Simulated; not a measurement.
System: TiO₂, space group P2_1/c (No. 14), 12 atoms in the cell.

```xyz
12
Lattice="4.8544 0.0000 -0.0191 0.0000 4.9050 0.0000 -0.8900 0.0000 5.0253" Properties=species:S:1:pos:R:3 pbc="T T T"
Ti    0.6997    2.1673    3.5998
Ti    2.8196    4.6198    3.9191
Ti    3.2646    2.7377    1.4065
Ti    1.1448    0.2852    1.0871
O     1.3334    3.6363    4.7957
O     2.1860    1.1838    2.7233
O     2.6310    1.2686    0.2106
O     1.7784    3.7211    2.2830
O    -0.0223    1.5635    1.7905
O     4.4317    4.0160    0.7031
O     3.9867    3.3415    3.2158
O    -0.4673    0.8890    4.3032
```

DFT PBE, scalar-relativistic, plane waves, PAW, no spin polarisation, 6×6×6 k mesh, 420 eV cutoff.

What will the band structure look like? The path is Γ–Z–D–B–Γ–A–E–Z–C2–Y2–Γ.

A semiconductor. The gap along this path is 2.37 eV, from the valence-band top at Γ to the conduction-band bottom between Γ and A; the smallest direct gap, at Γ, is only slightly larger at 2.40 eV. The top valence level at Γ is a single band, not degenerate (spin aside). The next level lies only 0.13 eV lower. The top valence band spans 0.9 eV and the lowest conduction band 0.5 eV. The direct gaps are 3.04 eV at B, 3.45 eV at C2 and 3.58 eV at D.

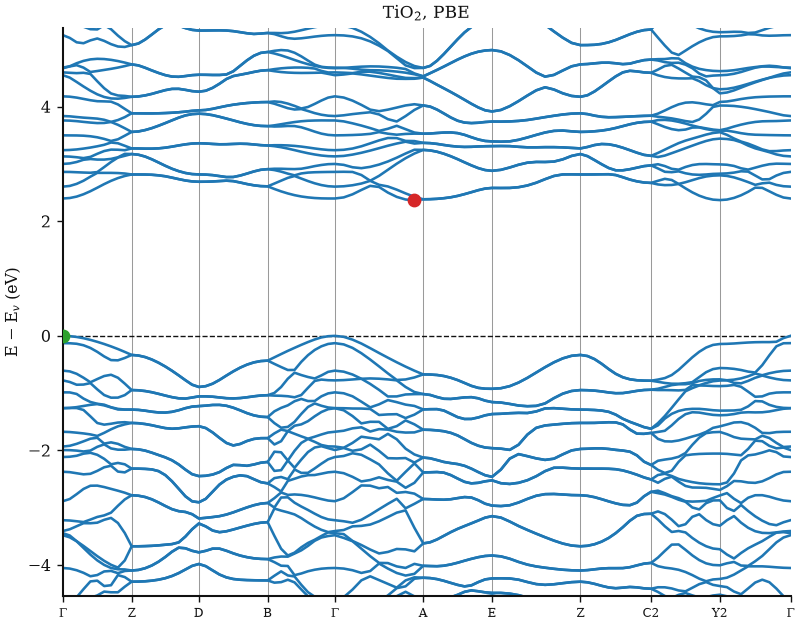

Band structure. Energies are counted from the top of the valence band. The path runs straight from each named point to the next.

Time and hardware: the PBE single point behind this (12 atoms in its input) took 74 s on 2 threads of Arm Neoverse V2, with a peak memory of 1.2 GiB. Launch command: `dft run input.yaml --threads 2 --pin off --max-ram 5120MiB --backend cpu --events-out ev --progress --plain --runs-dir out`. The host was shared with other jobs. The program was a development build.
